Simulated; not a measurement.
# Run report: InHg, geometry relaxation (part 1 of 2)

System: InHg (R-3m, 2 atoms in the cell).
Method: DFT, PBE, plane waves, PAW, no spin polarisation.

The structure derives from an entry of the Crystallography Open Database. Figures and captions count atoms from 1; the log counts them from 0 in places.

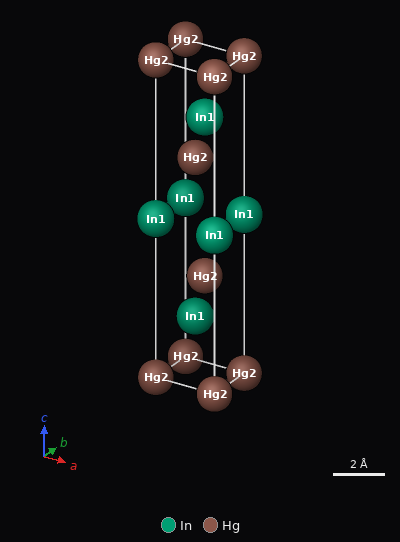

*The structure as given in the input (spheres-only view of the cell 3 times as large as that of the calculation, set on its symmetry axes, seen slightly off an axis; atoms are numbered from 1 in the order of the input).*

## Results in brief

| quantity | value |
| --- | --- |
| outcome | converged |
| space group (tolerance 0.01 Å) | R-3m (166) |
| electrons treated | 33 |
| free energy | −19411.2635 eV |
| Fermi energy | 10.944 eV |
| pressure | −0.02 GPa |
| final volume | 55.17 Å³ |
| largest force (length of the vector) at the end | under 0.001 eV/Å |
| final cell | a = 5.005 Å, b = 5.005 Å, c = 5.005 Å, α = 44.11°, β = 44.11°, γ = 44.11° |
| hardware | 2 threads of Arm Neoverse V2, 24 GiB of memory available, shared host |
| wall time | 33 s (CPU time 66 s) |
| peak memory | 0.56 GiB |

## Remarks

Settings noted for this run: scf.occupations.width = null, scf.occupations.method = "tetrahedron_uncorrected". Spin–orbit coupling is left out, which matters for Hg.

## Input file
```yaml
crystal:
  lattice:
    - [1.796, 1.0369210835, 4.3573333333]
    - [-1.796, 1.0369210835, 4.3573333333]
    - [0.0, -2.0738421669, 4.3573333333]
  atoms:
    - { symbol: In, position: [0.5, 0.5, 0.5] }
    - { symbol: Hg, position: [0.0, 0.0, 0.0] }
kpoints:
  mp_grid: { grid: [14, 14, 14] }
scf:
  occupations: { method: tetrahedron_uncorrected }
hamiltonian:
  xc: pbe
  pseudopotentials: { kind: paw }
output:
  forces: true
  stress: true
  write_density: true
  write_potential: true
  elf: true
  volumetric_format: npy
relax:
  f_tol: 0.005
  max_steps: 50
  cell: {}
```

Launch command:
```bash
dft run input.yaml --threads 2 --pin off --max-ram 5120MiB --backend cpu --events-out ev --progress --plain --runs-dir out
```

## Log
```
Warning: relax: with tetrahedron occupations the Hellmann–Feynman forces and the energy need not agree along the walk (scf.occupations.method in the input reference, under Limitations); prefer a smearing scheme for the relaxation and re-run the relaxed geometry with tetrahedron occupations for the final energies/DOS
Engine: dft, aarch64-unknown-linux-gnu
Pseudopotentials: kind: paw
Pseudopotential: In, paw, valence charge 13, recommended cutoff 420 eV (normal), In.paw
Pseudopotential: Hg, paw, valence charge 20, recommended cutoff 420 eV (normal), Hg.paw
Functional definition: PBE
  parameter kappa = 0.804
  parameter beta = 0.06672455060314922
  exchange = pbe_x(kappa = kappa, mu = beta*pi^2/3)
  correlation = pbe_c(beta = beta)
Crystal: 2 atoms, lattice volume = 48.688 Å³
Basis set: ecut = 420 eV, 921 PW (Γ), exchange–correlation on 72×72×72 points (8 copies of the dense FFT grid, shifted against one another)
Bands: 21, of which v1, the nominal top of the filled ones, is band 17 counted from 1 (16 counted from 0)
Symmetry: 12 space group operations
Space group: R-3m (ITA 166), of the structure as read, at distance tolerance 3.7e-5 Å
k-points: 288 of 2744
Non-local potential: In, projectors of the file, l = 0: 2, l = 1: 2, l = 2: 2, l = 3: 2
Non-local potential: Hg, projectors of the file, l = 0: 3, l = 1: 2, l = 2: 2, l = 3: 1
PAW form: soft (Blöchl's): semilocal exchange-correlation on the pseudo side does not see the compensation charge
PAW one-centre angular grid: In, 590 points (default); XC on 64 Gauss nodes
PAW one-centre angular grid: Hg, 590 points (default); XC on 64 Gauss nodes
Initial density: superposition of atomic densities (neutral atoms: chi_scale 0, normalization atom), corrected by the library's trained network
Initial wavefunctions: pseudopotential atomic-orbital guess
Functional: x = pbe(κ = 0.804, μ = 0.2195149727645171), c = pbe(β = 0.06672455060314922)
SCF iter   1: F=—  HF=-19411.181917 eV  |F-HF|=—  |Δ(HF+E_count)|=         —  Δρ=8.80e-4  dr2=3.58e-4  ethr=1.77e-3  ⟨swp⟩=6.1  Hψ=27079  notcnv=0
preconditioner: auto → Kerker (q_TF=auto, 2.557 Å⁻¹)  [metal: no gap  n_scr=14 (ndim 8)  ℏωp=26.6 eV  f_vac=0.000]
SCF iter   2: F=—  HF=-19411.182547 eV  |F-HF|=—  |Δ(HF+E_count)|=   6.31e-4  Δρ=5.85e-4  dr2=1.53e-4  ethr=1.08e-6  ⟨swp⟩=3.0  Hψ=15685  notcnv=0  defer=113
SCF iter   3: F=—  HF=-19411.182582 eV  |F-HF|=—  |Δ(HF+E_count)|=   3.50e-5  Δρ=1.45e-4  dr2=1.74e-5  ethr=4.63e-7  ⟨swp⟩=2.5  Hψ=9459  notcnv=0  defer=113
SCF iter   4: F=—  HF=-19411.182583 eV  |F-HF|=—  |Δ(HF+E_count)|=   1.07e-6  Δρ=6.45e-5  dr2=2.46e-6  ethr=5.26e-8  ⟨swp⟩=2.7  Hψ=9176  notcnv=0  defer=113
SCF iter   5: F=—  HF=-19411.182584 eV  |F-HF|=—  |Δ(HF+E_count)|=   4.26e-7  Δρ=2.04e-5  dr2=2.08e-7  ethr=7.44e-9  ⟨swp⟩=2.2  Hψ=10826  notcnv=0  defer=113
SCF iter   6: F=-19411.182584 eV  HF=-19411.182584 eV  |F-HF|=7.37e-9  |Δ(HF+E_count)|=   1.48e-8  Δρ=5.93e-6  dr2=1.94e-8  ethr=3.03e-10  ⟨swp⟩=7.9  Hψ=33165  notcnv=0
SCF 1 converged in 6 iterations: F = -19411.182584 eV  dr2 = 1.94e-8
  greatest PAW one-centre occupation: 1.000 electrons in one spin orbital (limit 2), on the Hg atom at site 1 (counted from 0), in its partial waves of l = 0
relax step   1: F+E_penalty+E_count = -19411.18258394 eV  Δ(F+E_penalty+E_count) = +0.000e0 eV  max|allowed force component| = 8.415e-30 eV/Å  Δτ_max = 0.0000 Å  P = +4.600 GPa  Ω = 48.688 Å³  (6 SCF iters, dr2 threshold 1.00e-7 eV, accepted)
Crystal: 2 atoms, lattice volume = 54.340 Å³
Basis set: ecut = 420 eV, 1065 PW (Γ), exchange–correlation on 72×72×72 points (8 copies of the dense FFT grid, shifted against one another)
Initial density: handed on by an earlier stage of this run
Initial wavefunctions: those handed on with the density
iter 1 solved again at ethr=1.10e-4 eV; its pass at ethr=3.10e-3 eV (dr2=3.62e-2 eV) is discarded
SCF iter   1: F=—  HF=-19411.271860 eV  |F-HF|=—  |Δ(HF+E_count)|=         —  Δρ=6.39e-3  dr2=3.81e-2  ethr=1.10e-4  ⟨swp⟩=1.7  Hψ=34670  notcnv=0
preconditioner: auto → Kerker (q_TF=auto, 2.511 Å⁻¹)  [metal: no gap  n_scr=14 (ndim 8)  ℏωp=25.2 eV  f_vac=0.000]
SCF iter   2: F=—  HF=-19411.264046 eV  |F-HF|=—  |Δ(HF+E_count)|=   7.81e-3  Δρ=3.34e-3  dr2=1.18e-2  ethr=1.10e-4  ⟨swp⟩=2.1  Hψ=7379  notcnv=0
SCF iter   3: F=—  HF=-19411.261245 eV  |F-HF|=—  |Δ(HF+E_count)|=   2.80e-3  Δρ=1.01e-3  dr2=7.68e-4  ethr=3.57e-5  ⟨swp⟩=2.1  Hψ=9296  notcnv=0
SCF iter   4: F=—  HF=-19411.261164 eV  |F-HF|=—  |Δ(HF+E_count)|=   8.10e-5  Δρ=2.06e-4  dr2=6.79e-5  ethr=2.33e-6  ⟨swp⟩=2.4  Hψ=10322  notcnv=0  defer=85
SCF iter   5: F=—  HF=-19411.261154 eV  |F-HF|=—  |Δ(HF+E_count)|=   1.01e-5  Δρ=7.32e-5  dr2=5.12e-6  ethr=2.06e-7  ⟨swp⟩=2.4  Hψ=9009  notcnv=0  defer=85
SCF iter   6: F=—  HF=-19411.261153 eV  |F-HF|=—  |Δ(HF+E_count)|=   1.59e-8  Δρ=2.54e-5  dr2=4.23e-7  ethr=1.55e-8  ⟨swp⟩=2.4  Hψ=10358  notcnv=0  defer=85
SCF iter   7: F=-19411.261153 eV  HF=-19411.261153 eV  |F-HF|=1.61e-8  |Δ(HF+E_count)|=   1.38e-8  Δρ=7.50e-6  dr2=2.93e-8  ethr=6.06e-10  ⟨swp⟩=8.1  Hψ=35784  notcnv=0
SCF 2 converged in 7 iterations: F = -19411.261153 eV  dr2 = 2.93e-8
relax step   2: F+E_penalty+E_count = -19411.26115350 eV  Δ(F+E_penalty+E_count) = -7.857e-2 eV  max|allowed force component| = 8.415e-29 eV/Å  Δτ_max = 0.0000 Å  P = +0.372 GPa  Ω = 54.340 Å³  energy of the carried Pulay correction = -1.640e-3 eV  (7 SCF iters, dr2 threshold 2.00e-7 eV, accepted)
Crystal: 2 atoms, lattice volume = 54.931 Å³
Basis set: ecut = 420 eV, 1089 PW (Γ), exchange–correlation on 72×72×72 points (8 copies of the dense FFT grid, shifted against one another)
iter 1 solved again at ethr=8.52e-7 eV; its pass at ethr=3.10e-3 eV (dr2=2.81e-4 eV) is discarded
SCF iter   1: F=—  HF=-19411.262029 eV  |F-HF|=—  |Δ(HF+E_count)|=         —  Δρ=5.29e-4  dr2=2.92e-4  ethr=8.52e-7  ⟨swp⟩=2.9  Hψ=37944  notcnv=0
preconditioner: auto → Kerker (q_TF=auto, 2.506 Å⁻¹)  [metal: no gap  n_scr=14 (ndim 8)  ℏωp=25.1 eV  f_vac=0.000]
SCF iter   2: F=—  HF=-19411.261971 eV  |F-HF|=—  |Δ(HF+E_count)|=   5.75e-5  Δρ=2.71e-4  dr2=8.99e-5  ethr=8.52e-7  ⟨swp⟩=2.7  Hψ=8893  notcnv=0
SCF iter   3: F=—  HF=-19411.261941 eV  |F-HF|=—  |Δ(HF+E_count)|=   3.00e-5  Δρ=8.22e-5  dr2=9.08e-6  ethr=2.72e-7  ⟨swp⟩=2.1  Hψ=8955  notcnv=0
SCF iter   4: F=—  HF=-19411.261939 eV  |F-HF|=—  |Δ(HF+E_count)|=   1.96e-6  Δρ=2.34e-5  dr2=6.11e-7  ethr=2.75e-8  ⟨swp⟩=2.4  Hψ=8530  notcnv=0
SCF iter   5: F=-19411.261939 eV  HF=-19411.261939 eV  |F-HF|=2.76e-8  |Δ(HF+E_count)|=   1.16e-7  Δρ=9.49e-6  dr2=7.60e-8  ethr=6.06e-10  ⟨swp⟩=8.0  Hψ=36708  notcnv=0
SCF 3 converged in 5 iterations: F = -19411.261939 eV  dr2 = 7.60e-8
relax step   3: F+E_penalty+E_count = -19411.26193908 eV  Δ(F+E_penalty+E_count) = -7.856e-4 eV  max|allowed force component| = 4.628e-29 eV/Å  Δτ_max = 0.0000 Å  P = +0.081 GPa  Ω = 54.931 Å³  energy of the carried Pulay correction = -1.802e-3 eV  (5 SCF iters, dr2 threshold 2.00e-7 eV, accepted)
Crystal: 2 atoms, lattice volume = 55.166 Å³
Basis set: ecut = 420 eV, 1101 PW (Γ), exchange–correlation on 72×72×72 points (8 copies of the dense FFT grid, shifted against one another)
iter 1 solved again at ethr=2.44e-7 eV; its pass at ethr=3.10e-3 eV (dr2=8.04e-5 eV) is discarded
SCF iter   1: F=—  HF=-19411.262037 eV  |F-HF|=—  |Δ(HF+E_count)|=         —  Δρ=1.92e-4  dr2=4.32e-5  ethr=2.44e-7  ⟨swp⟩=3.6  Hψ=37768  notcnv=0
preconditioner: auto → Kerker (q_TF=auto, 2.504 Å⁻¹)  [metal: no gap  n_scr=14 (ndim 8)  ℏωp=25.0 eV  f_vac=0.000]
SCF iter   2: F=—  HF=-19411.262034 eV  |F-HF|=—  |Δ(HF+E_count)|=   3.65e-6  Δρ=1.07e-4  dr2=1.63e-5  ethr=1.31e-7  ⟨swp⟩=2.0  Hψ=7226  notcnv=0
SCF iter   3: F=—  HF=-19411.262029 eV  |F-HF|=—  |Δ(HF+E_count)|=   4.83e-6  Δρ=3.25e-5  dr2=1.47e-6  ethr=4.93e-8  ⟨swp⟩=2.1  Hψ=8991  notcnv=0
SCF iter   4: F=—  HF=-19411.262029 eV  |F-HF|=—  |Δ(HF+E_count)|=   3.16e-7  Δρ=8.04e-6  dr2=1.01e-7  ethr=4.45e-9  ⟨swp⟩=2.3  Hψ=7984  notcnv=0
SCF iter   5: F=-19411.262029 eV  HF=-19411.262029 eV  |F-HF|=9.90e-10  |Δ(HF+E_count)|=   7.83e-9  Δρ=3.18e-6  dr2=6.72e-9  ethr=1.27e-10  ⟨swp⟩=7.6  Hψ=32715  notcnv=0
SCF 4 converged in 5 iterations: F = -19411.262029 eV  dr2 = 6.72e-9
relax step   4: F+E_penalty+E_count = -19411.26202863 eV  Δ(F+E_penalty+E_count) = -8.955e-5 eV  max|allowed force component| = 3.366e-29 eV/Å  Δτ_max = 0.0000 Å  P = -0.017 GPa  Ω = 55.166 Å³  energy of the carried Pulay correction = -1.866e-3 eV  (5 SCF iters, dr2 threshold 4.21e-8 eV, accepted)
Crystal: 2 atoms, lattice volume = 55.173 Å³
iter 1 solved again at ethr=1.70e-7 eV; its pass at ethr=3.10e-3 eV (dr2=5.61e-5 eV) is discarded
SCF iter   1: F=—  HF=-19411.262076 eV  |F-HF|=—  |Δ(HF+E_count)|=         —  Δρ=8.46e-5  dr2=4.40e-6  ethr=1.70e-7  ⟨swp⟩=3.1  Hψ=34299  notcnv=0
SCF iter   2: F=—  HF=-19411.262074 eV  |F-HF|=—  |Δ(HF+E_count)|=   1.46e-6  Δρ=4.92e-5  dr2=1.73e-6  ethr=1.33e-8  ⟨swp⟩=2.4  Hψ=9195  notcnv=0
SCF iter   3: F=—  HF=-19411.262074 eV  |F-HF|=—  |Δ(HF+E_count)|=   2.76e-7  Δρ=1.19e-5  dr2=1.99e-7  ethr=5.23e-9  ⟨swp⟩=2.3  Hψ=9196  notcnv=0
SCF iter   4: F=—  HF=-19411.262074 eV  |F-HF|=—  |Δ(HF+E_count)|=   4.20e-8  Δρ=4.42e-6  dr2=2.27e-8  ethr=6.04e-10  ⟨swp⟩=2.6  Hψ=9615  notcnv=0
SCF iter   5: F=-19411.262074 eV  HF=-19411.262074 eV  |F-HF|=3.31e-10  |Δ(HF+E_count)|=   2.06e-9  Δρ=1.60e-6  dr2=1.52e-9  ethr=4.84e-11  ⟨swp⟩=7.1  Hψ=32481  notcnv=0
SCF 5 converged in 5 iterations: F = -19411.262074 eV  dr2 = 1.52e-9
relax step   5: F+E_penalty+E_count = -19411.26207399 eV  Δ(F+E_penalty+E_count) = -4.536e-5 eV  max|allowed force component| = 1.367e-29 eV/Å  Δτ_max = 0.0000 Å  P = +0.002 GPa  Ω = 55.173 Å³  energy of the carried Pulay correction = -1.869e-3 eV  (5 SCF iters, dr2 threshold 1.60e-8 eV, accepted)
Initial wavefunctions: pseudopotential atomic-orbital guess (no wavefunctions were taken with the density)
iter 1 solved again at ethr=4.20e-8 eV; its pass at ethr=3.10e-3 eV (dr2=1.38e-5 eV) is discarded
SCF iter   1: F=—  HF=-19411.263027 eV  |F-HF|=—  |Δ(HF+E_count)|=         —  Δρ=3.60e-4  dr2=5.79e-6  ethr=4.20e-8  ⟨swp⟩=3.7  Hψ=44689  notcnv=0
SCF iter   2: F=—  HF=-19411.263395 eV  |F-HF|=—  |Δ(HF+E_count)|=   3.67e-4  Δρ=1.82e-4  dr2=1.32e-6  ethr=1.75e-8  ⟨swp⟩=2.0  Hψ=10952  notcnv=0
SCF iter   3: F=—  HF=-19411.263518 eV  |F-HF|=—  |Δ(HF+E_count)|=   1.23e-4  Δρ=2.53e-5  dr2=5.61e-8  ethr=3.99e-9  ⟨swp⟩=2.0  Hψ=10953  notcnv=0
SCF iter   4: F=—  HF=-19411.263519 eV  |F-HF|=—  |Δ(HF+E_count)|=   1.83e-6  Δρ=1.94e-6  dr2=7.72e-10  ethr=1.70e-10  ⟨swp⟩=3.3  Hψ=10992  notcnv=0  defer=3
SCF iter   5: F=—  HF=-19411.263519 eV  |F-HF|=—  |Δ(HF+E_count)|=   1.48e-8  Δρ=3.26e-7  dr2=6.93e-11  ethr=2.34e-12  ⟨swp⟩=2.9  Hψ=11479  notcnv=0  defer=1
SCF iter   6: F=-19411.263519 eV  HF=-19411.263519 eV  |F-HF|=0.00e0  |Δ(HF+E_count)|=  1.82e-11  Δρ=8.65e-8  dr2=1.02e-11  ethr=1.00e-12  ⟨swp⟩=5.8  Hψ=23670  notcnv=0
SCF 6 converged in 6 iterations: F = -19411.263519 eV  dr2 = 1.02e-11
relax step   6: F+E_penalty+E_count = -19411.26351939 eV  Δ(F+E_penalty+E_count) = -1.445e-3 eV  max|allowed force component| = 1.767e-30 eV/Å  Δτ_max = 0.0000 Å  P = -0.018 GPa  Ω = 55.173 Å³  stress off target by 2.24e-2 GPa  SCF on the basis re-selected at this cell (its energy is not comparable with the rows above)  (6 SCF iters)
```

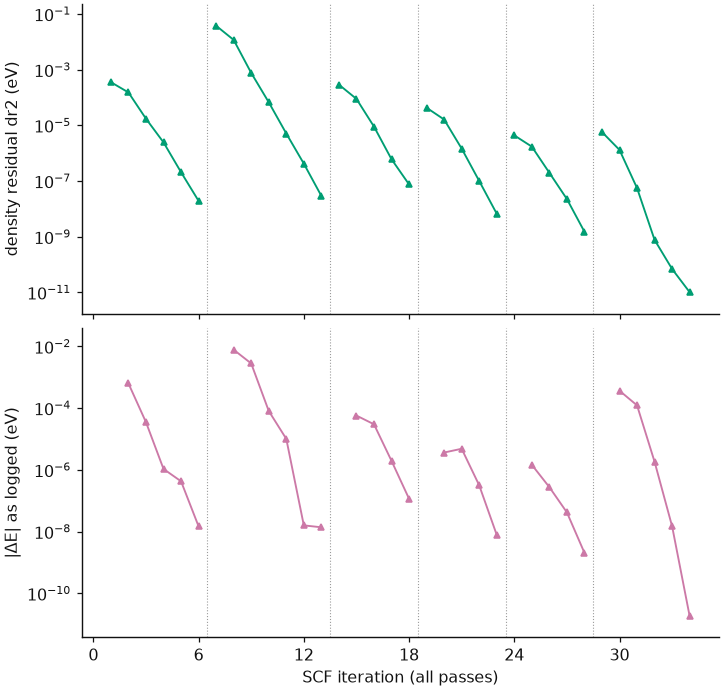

*Convergence of the self-consistent field: density residual dr2 and size of the energy change against the SCF iteration. The dotted lines part the SCF passes of the relaxation: geometry steps, rejected trials and re-solves on a re-selected basis.*

The 6 passes take 5 to 7 iterations each, 34 in all.
